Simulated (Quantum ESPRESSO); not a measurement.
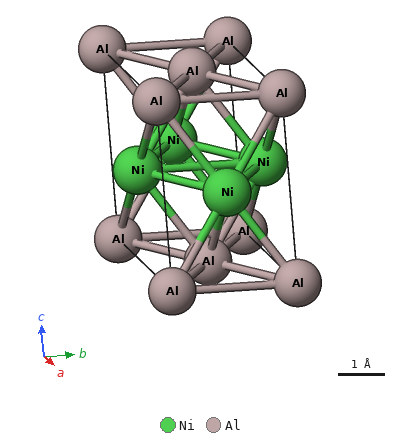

Figure 1. The structure (ball-and-stick view of the cell 2 times as large as that of the calculation, set on its symmetry axes, seen slightly off an axis).

AlNi: single-point calculation

AlNi (2 atoms in the cell), computed with Kohn-Sham DFT of a periodic cell, PBE, SSSP 1.3 efficiency PBE, spin-polarised (Quantum ESPRESSO 7.5).

The structure derives from a Materials Project entry. The volume is scaled by 1.06.

## Output
```
This program is part of the open-source Quantum ESPRESSO suite
     for quantum simulation of materials; please cite
         "P. Giannozzi et al., J. Phys.:Condens. Matter 21 395502 (2009);
         "P. Giannozzi et al., J. Phys.:Condens. Matter 29 465901 (2017);
         "P. Giannozzi et al., J. Chem. Phys. 152 154105 (2020);
          URL
     in publications or presentations arising from this work. More details at

     file Al.pbe-n-kjpaw_psl.1.0.0.UPF: wavefunction(s)  3S 3P renormalized
     Message from routine setup:
     using ibrav=0 with symmetry is DISCOURAGED, use correct ibrav instead

     K-points division:     npool     =       2
     Subspace diagonalization in iterative solution of the eigenvalue problem:
     a serial algorithm will be used

     G-vector sticks info
     --------------------
     sticks:   dense  smooth     PW     G-vecs:    dense   smooth      PW
     Sum         833     417    139                27779     9837    1857

     Using Slab Decomposition

     bravais-lattice index     =            0
     lattice parameter (alat)  =       5.1838  a.u.
     unit-cell volume          =     178.1513 (a.u.)^3
     number of atoms/cell      =            2
     number of atomic types    =            2
     number of electrons       =        21.00
     number of Kohn-Sham states=           20
     kinetic-energy cutoff     =      55.0000  Ry
     charge density cutoff     =     440.0000  Ry
     scf convergence threshold =      4.0E-10
     mixing beta               =       0.3000
     number of iterations used =            8  plain     mixing
     Exchange-correlation= SLA  PW   PBX  PBC
                           (   1   4   3   4   0   0   0)

     celldm(1)=   5.183838  celldm(2)=   0.000000  celldm(3)=   0.000000
     celldm(4)=   0.000000  celldm(5)=   0.000000  celldm(6)=   0.000000

     crystal axes: (cart. coord. in units of alat)
               a(1) = (   0.855144  -0.518391   0.000000 )
               a(2) = (   0.855144   0.518391   0.000000 )
               a(3) = (  -0.504181   0.000000   1.442475 )

     reciprocal axes: (cart. coord. in units 2 pi/alat)
               b(1) = (  0.584697 -0.964523  0.204366 )
               b(2) = (  0.584697  0.964523  0.204366 )
               b(3) = ( -0.000000  0.000000  0.693253 )

     PseudoPot. # 1 for Ni read from file:
     ni_pbe_v1.4.uspp.F.UPF
     Pseudo is Ultrasoft + core correction, Zval = 18.0
     Generated by new atomic code, or converted to UPF format
     Using radial grid of  865 points,  6 beta functions with:
                l(1) =   0
                l(2) =   0
                l(3) =   1
                l(4) =   1
                l(5) =   2
                l(6) =   2
     Q(r) pseudized with 10 coefficients,  rinner =    0.980   0.980   0.980
                                                       0.980   0.980

     PseudoPot. # 2 for Al read from file:
     Al.pbe-n-kjpaw_psl.1.0.0.UPF
     Pseudo is Projector augmented-wave + core cor, Zval =  3.0
     Generated using "atomic" code by A. Dal Corso  v.5.1
     Shape of augmentation charge: PSQ
     Using radial grid of 1135 points,  6 beta functions with:
                l(1) =   0
                l(2) =   0
                l(3) =   1
                l(4) =   1
                l(5) =   2
                l(6) =   2
     Q(r) pseudized with 0 coefficients

     atomic species   valence    mass     pseudopotential
     Ni               18.00    58.69340     Ni( 1.00)
     Al                3.00    26.98150     Al( 1.00)

     Starting magnetic structure
     atomic species   magnetization
     Ni              0.056
     Al              0.000

      4 Sym. Ops., with inversion, found

   Cartesian axes

     site n.     atom                  positions (alat units)
         1        Ni     tau(   1) = (   0.6030531   0.0000000   0.7212374  )
         2        Al     tau(   2) = (   0.0000000   0.0000000   0.0000000  )

     number of k points=   234  Fermi-Dirac smearing, width (Ry)=  0.0037

     Number of k-points >= 100: set verbosity='high' to print them.

     Dense  grid:    27779 G-vectors     FFT dimensions: (  36,  36,  54)

     Smooth grid:     9837 G-vectors     FFT dimensions: (  25,  25,  40)

     Check: negative core charge=   -0.000006
     Generating pointlists ...
     new r_m :   0.3809 (alat units)  1.9743 (a.u.) for type    1
     new r_m :   0.3809 (alat units)  1.9743 (a.u.) for type    2

     Initial potential from superposition of free atoms

     starting charge      18.9977, renormalised to      21.0000
     Starting wfcs are   17 randomized atomic wfcs +    3 random wfcs
     Checking if some PAW data can be deallocated...

     Self-consistent Calculation

     iteration #  1     ecut=    55.00 Ry     beta= 0.30
     Davidson diagonalization with overlap
     ethr =  1.00E-02,  avg # of iterations =  6.4

     total energy              =    -364.94176644 Ry
     estimated scf accuracy    <      59.70419531 Ry

     total magnetization       =     0.07 Bohr mag/cell
     absolute magnetization    =     0.08 Bohr mag/cell

     iteration #  2     ecut=    55.00 Ry     beta= 0.30
     Davidson diagonalization with overlap
     ethr =  1.00E-02,  avg # of iterations =  3.0

     total energy              =    -382.70484384 Ry
     estimated scf accuracy    <      16.84753665 Ry

     total magnetization       =     0.02 Bohr mag/cell
     absolute magnetization    =     0.04 Bohr mag/cell

     iteration #  3     ecut=    55.00 Ry     beta= 0.30
     Davidson diagonalization with overlap
     ethr =  1.00E-02,  avg # of iterations =  2.0

     total energy              =    -382.96337681 Ry
     estimated scf accuracy    <       3.59292213 Ry

     total magnetization       =     0.04 Bohr mag/cell
     absolute magnetization    =     0.07 Bohr mag/cell

     iteration #  4     ecut=    55.00 Ry     beta= 0.30
     Davidson diagonalization with overlap
     ethr =  1.00E-02,  avg # of iterations =  1.0

     total energy              =    -383.05254608 Ry
     estimated scf accuracy    <       1.09711662 Ry

     total magnetization       =     0.08 Bohr mag/cell
     absolute magnetization    =     0.11 Bohr mag/cell

     iteration #  5     ecut=    55.00 Ry     beta= 0.30
     Davidson diagonalization with overlap
     ethr =  5.22E-03,  avg # of iterations =  2.1

     total energy              =    -382.36553038 Ry
     estimated scf accuracy    <       3.21265884 Ry

     total magnetization       =     0.01 Bohr mag/cell
     absolute magnetization    =     0.04 Bohr mag/cell

     iteration #  6     ecut=    55.00 Ry     beta= 0.30
     Davidson diagonalization with overlap
     ethr =  5.22E-03,  avg # of iterations =  2.0

     total energy              =    -382.83693384 Ry
     estimated scf accuracy    <       0.22191043 Ry

     total magnetization       =     0.16 Bohr mag/cell
     absolute magnetization    =     0.22 Bohr mag/cell

     iteration #  7     ecut=    55.00 Ry     beta= 0.30
     Davidson diagonalization with overlap
     ethr =  1.06E-03,  avg # of iterations =  1.4

     total energy              =    -382.82690055 Ry
     estimated scf accuracy    <       0.04828200 Ry

     total magnetization       =     0.10 Bohr mag/cell
     absolute magnetization    =     0.15 Bohr mag/cell

     iteration #  8     ecut=    55.00 Ry     beta= 0.30
     Davidson diagonalization with overlap
     ethr =  2.30E-04,  avg # of iterations =  1.8

     total energy              =    -382.84215171 Ry
     estimated scf accuracy    <       0.05257497 Ry

     total magnetization       =     0.03 Bohr mag/cell
     absolute magnetization    =     0.06 Bohr mag/cell

     iteration #  9     ecut=    55.00 Ry     beta= 0.30
     Davidson diagonalization with overlap
     ethr =  2.30E-04,  avg # of iterations =  1.1

     total energy              =    -382.83922798 Ry
     estimated scf accuracy    <       0.03026188 Ry

     total magnetization       =     0.02 Bohr mag/cell
     absolute magnetization    =     0.06 Bohr mag/cell

     iteration # 10     ecut=    55.00 Ry     beta= 0.30
     Davidson diagonalization with overlap
     ethr =  1.44E-04,  avg # of iterations =  1.2

     total energy              =    -382.83830730 Ry
     estimated scf accuracy    <       0.00539784 Ry

     total magnetization       =     0.02 Bohr mag/cell
     absolute magnetization    =     0.04 Bohr mag/cell

     iteration # 11     ecut=    55.00 Ry     beta= 0.30
     Davidson diagonalization with overlap
     ethr =  2.57E-05,  avg # of iterations =  2.8

     total energy              =    -382.84040346 Ry
     estimated scf accuracy    <       0.00528013 Ry

     total magnetization       =     0.01 Bohr mag/cell
     absolute magnetization    =     0.02 Bohr mag/cell

     iteration # 12     ecut=    55.00 Ry     beta= 0.30
     Davidson diagonalization with overlap
     ethr =  2.51E-05,  avg # of iterations =  1.0

     total energy              =    -382.83892887 Ry
     estimated scf accuracy    <       0.00817978 Ry

     total magnetization       =     0.01 Bohr mag/cell
     absolute magnetization    =     0.02 Bohr mag/cell

     iteration # 13     ecut=    55.00 Ry     beta= 0.30
     Davidson diagonalization with overlap
     ethr =  2.51E-05,  avg # of iterations =  1.1

     total energy              =    -382.83960166 Ry
     estimated scf accuracy    <       0.00002642 Ry

     total magnetization       =     0.00 Bohr mag/cell
     absolute magnetization    =     0.01 Bohr mag/cell

     iteration # 14     ecut=    55.00 Ry     beta= 0.30
     Davidson diagonalization with overlap
     ethr =  1.26E-07,  avg # of iterations =  2.8

     total energy              =    -382.83959973 Ry
     estimated scf accuracy    <       0.00002480 Ry

     total magnetization       =     0.00 Bohr mag/cell
     absolute magnetization    =     0.00 Bohr mag/cell

     iteration # 15     ecut=    55.00 Ry     beta= 0.30
     Davidson diagonalization with overlap
     ethr =  1.18E-07,  avg # of iterations =  1.0

     total energy              =    -382.83960177 Ry
     estimated scf accuracy    <       0.00000069 Ry

     total magnetization       =    -0.00 Bohr mag/cell
     absolute magnetization    =     0.00 Bohr mag/cell

     iteration # 16     ecut=    55.00 Ry     beta= 0.30
     Davidson diagonalization with overlap
     ethr =  3.31E-09,  avg # of iterations =  2.0

     total energy              =    -382.83960196 Ry
     estimated scf accuracy    <       0.00000007 Ry

     total magnetization       =    -0.00 Bohr mag/cell
     absolute magnetization    =     0.00 Bohr mag/cell

     iteration # 17     ecut=    55.00 Ry     beta= 0.30
     Davidson diagonalization with overlap
     ethr =  3.37E-10,  avg # of iterations =  2.0

     total energy              =    -382.83960196 Ry
     estimated scf accuracy    <       0.00000010 Ry

     total magnetization       =    -0.00 Bohr mag/cell
     absolute magnetization    =     0.00 Bohr mag/cell

     iteration # 18     ecut=    55.00 Ry     beta= 0.30
     Davidson diagonalization with overlap
     ethr =  3.37E-10,  avg # of iterations =  2.0

     total energy              =    -382.83960197 Ry
     estimated scf accuracy    <       0.00000008 Ry

     total magnetization       =     0.00 Bohr mag/cell
     absolute magnetization    =     0.00 Bohr mag/cell

     iteration # 19     ecut=    55.00 Ry     beta= 0.30
     Davidson diagonalization with overlap
     ethr =  3.37E-10,  avg # of iterations =  1.0

     total energy              =    -382.83960198 Ry
     estimated scf accuracy    <          1.1E-09 Ry

     total magnetization       =    -0.00 Bohr mag/cell
     absolute magnetization    =     0.00 Bohr mag/cell

     iteration # 20     ecut=    55.00 Ry     beta= 0.30
     Davidson diagonalization with overlap
     ethr =  5.36E-12,  avg # of iterations =  1.6

     Magnetic moment per site  (integrated on atomic sphere of radius R)
     atom   1 (R=0.381)  charge= 16.7712  magn=  0.0000
     atom   2 (R=0.381)  charge=  1.2644  magn= -0.0000

     End of self-consistent calculation

     Number of k-points >= 100: set verbosity='high' to print the bands.

     the Fermi energy is    12.0682 ev

!    total energy              =    -382.83960198 Ry
     estimated scf accuracy    <          7.4E-11 Ry
     smearing contrib. (-TS)   =      -0.00057300 Ry
     internal energy E=F+TS    =    -382.83902898 Ry

     The total energy is F=E-TS. E is the sum of the following terms:
     one-electron contribution =    -286.92403947 Ry
     hartree contribution      =     153.45463533 Ry
     xc contribution           =     -38.20571841 Ry
     ewald contribution        =    -176.47767517 Ry
     one-center paw contrib.   =     -34.68623126 Ry

     total magnetization       =    -0.00 Bohr mag/cell
     absolute magnetization    =     0.00 Bohr mag/cell

     convergence has been achieved in  20 iterations

     Forces acting on atoms (cartesian axes, Ry/au):

     atom    1 type  1   force =     0.00000000    0.00000000    0.00000000
     atom    2 type  2   force =     0.00000000    0.00000000    0.00000000

     Total force =     0.000000     Total SCF correction =     0.000000

     Computing stress (Cartesian axis) and pressure

          total   stress  (Ry/bohr**3)                   (kbar)     P=      -58.94
  -0.00032088   0.00000000  -0.00005160          -47.20        0.00       -7.59
  -0.00000000  -0.00043701  -0.00000000           -0.00      -64.29       -0.00
  -0.00005160   0.00000000  -0.00044408           -7.59        0.00      -65.33

=------------------------------------------------------------------------------=
   JOB DONE.
=------------------------------------------------------------------------------=
```

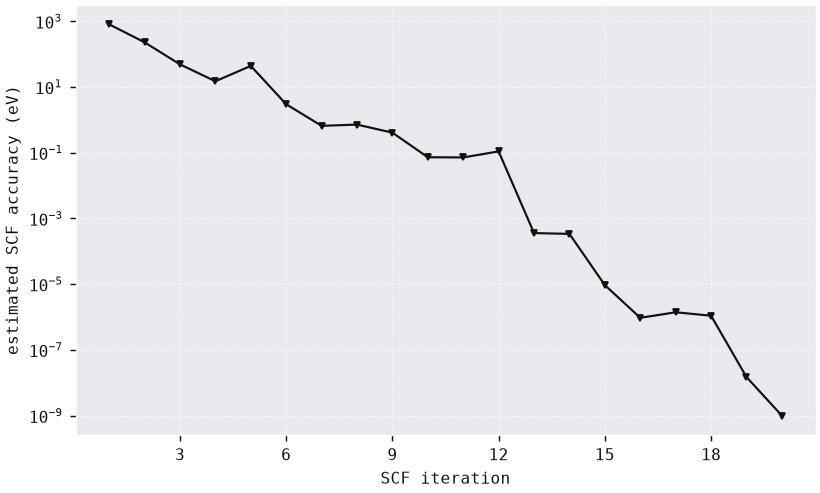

Figure 2. Convergence of the self-consistent field: estimated SCF accuracy against the iteration. The field takes 20 iterations in all.

This output came from the following input.

## Input file
```
&CONTROL
  calculation = 'scf'
  prefix = 'pwscf'
  outdir = './tmp'
  pseudo_dir = './pseudo'
  tprnfor = .true.
  tstress = .true.
  disk_io = 'nowf'
/
&SYSTEM
  ibrav = 0
  nat = 2
  ntyp = 2
  ecutwfc = 55
  ecutrho = 440
  nbnd = 20
  occupations = 'smearing'
  smearing = 'fd'
  degauss = 0.00367493
  nspin = 2
  starting_magnetization(1) = 0.0556
  starting_magnetization(2) = 0
/
&ELECTRONS
  conv_thr = 4d-10
  electron_maxstep = 120
  mixing_beta = 0.3
/
ATOMIC_SPECIES
Ni    58.6934 ni_pbe_v1.4.uspp.F.UPF
Al    26.9815 Al.pbe-n-kjpaw_psl.1.0.0.UPF
CELL_PARAMETERS angstrom
   2.3458038479   -1.4220336112    0.0000000000
   2.3458038479    1.4220336112    0.0000000000
  -1.3830548326    0.0000000000    3.9569521865
ATOMIC_POSITIONS crystal
Ni     0.5000000000    0.5000000000    0.5000000000
Al     0.0000000000    0.0000000000    0.0000000000
K_POINTS automatic
11 11 7 0 0 0
```

Launched with:
```bash
OMP_NUM_THREADS=1 mpirun -n 2 pw.x -nk 2 -in pw.in > pw.out
```

## Results in brief

- outcome: converged
- space group (tolerance 0.01 Å): C2/m (12)
- electrons treated: 21
- free energy: −5208.7981 eV
- Fermi energy: 12.068 eV
- gap on the k-point mesh: none (metallic)
- net moment of the cell: 0.00 μB
- integrated absolute moment: 0.00 μB
- pressure: −5.89 GPa
- largest force (length of the vector): under 0.001 eV/Å
- hardware: 2 threads of Arm Neoverse V1, 24 GiB of memory available, shared host
- wall time: 2.6 min (CPU time 5.2 min)
- peak memory: 0.38 GiB

## Notes

The cell is under a tension of 5.9 GPa at this level, so it is not at its equilibrium volume.
